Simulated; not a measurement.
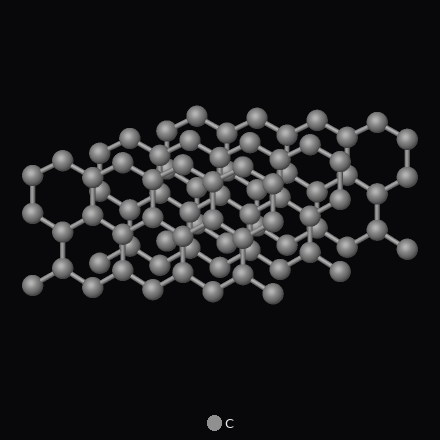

The system is CO on a C(100) slab cut from the P6/mmm phase, its upper half relaxed before the scan (12 atoms of substrate and one adsorbate in a 2 × 1 cell); the picture shows it without the atoms that are moved over the map. CO lies flat over one site of a rigid substrate while its bond length and height are varied; it sits over a bridge site, heights counted from the top plane, its axis along the second surface vector. The first coordinate is: distance C13-O14; the second: height of the CO axis above the plane of C11. The scan uses an 8 × 8 grid. At 15 points there is no value (left out: too close to the surface, or the stretched molecule far from it). Points are written as (first, second). Energies are in eV, from the lowest grid point. The calculation used an electronic-structure code, DFT PBE, scalar-relativistic, plane waves, PAW. Settings: cutoff 420 eV, k-mesh 6×3×1, gaussian smearing 0.1 eV, no spin polarisation.

Range: distance C13-O14 from 1.040 to 2.941 Å; height of the CO axis above the plane of C11 from 0.80 to 3.60 Å.

Question: What will the energy surface look like?

Answer: The lowest grid point is at (1.140 Å, 3.60 Å). It lies on the edge of the grid, but the force there points inwards, so the minimum lies inside the range. The highest grid point, (1.040 Å, 0.80 Å), lies 15.0 eV above the lowest.

| second ↓, first → | 1.040 | 1.140 | 1.300 | 1.549 | 1.847 | 2.182 | 2.548 | 2.941 |
| --- | --- | --- | --- | --- | --- | --- | --- | --- |
| 3.60 | 0.7 | 0.0 | 1.1 | 4.1 | – | – | – | – |
| 3.00 | 0.7 | 0.0 | 1.1 | 4.1 | – | – | – | – |
| 2.60 | 0.8 | 0.1 | 1.1 | 4.0 | – | – | – | – |
| 2.08 | 1.3 | 0.5 | 1.3 | 3.8 | 6.3 | – | – | – |
| 1.76 | 2.0 | 1.0 | 1.3 | 3.1 | 5.2 | 7.1 | 8.6 | 9.8 |
| 1.44 | 2.9 | 1.4 | 1.1 | 2.4 | 4.1 | 5.8 | 7.3 | 8.7 |
| 1.12 | 5.5 | 3.4 | 2.4 | 2.7 | 3.6 | 4.8 | 6.1 | 7.5 |
| 0.80 | 15.0 | 11.6 | 8.5 | 6.1 | 4.9 | 4.8 | 5.4 | 6.5 |

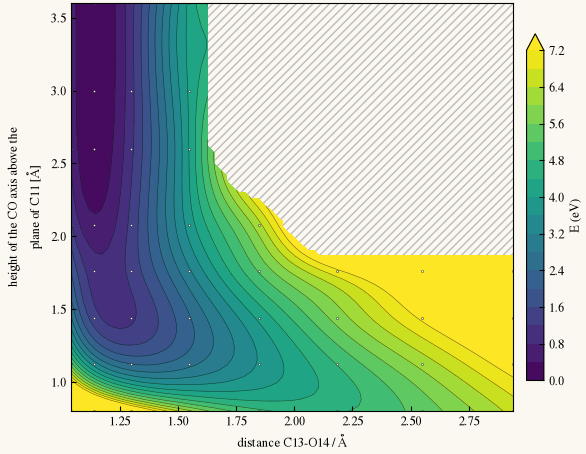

The picture shows filled contours, dots at the grid points, one colour for all values above the top of the scale, hatched blanks where no value was computed. Between grid points the surface is interpolated.

The whole map (49 points run) took 14 min on 1 thread of AMD EPYC 9R45 96-Core Processor (Zen 5), with other jobs on the host.

PAW datasets: the set soft_1.
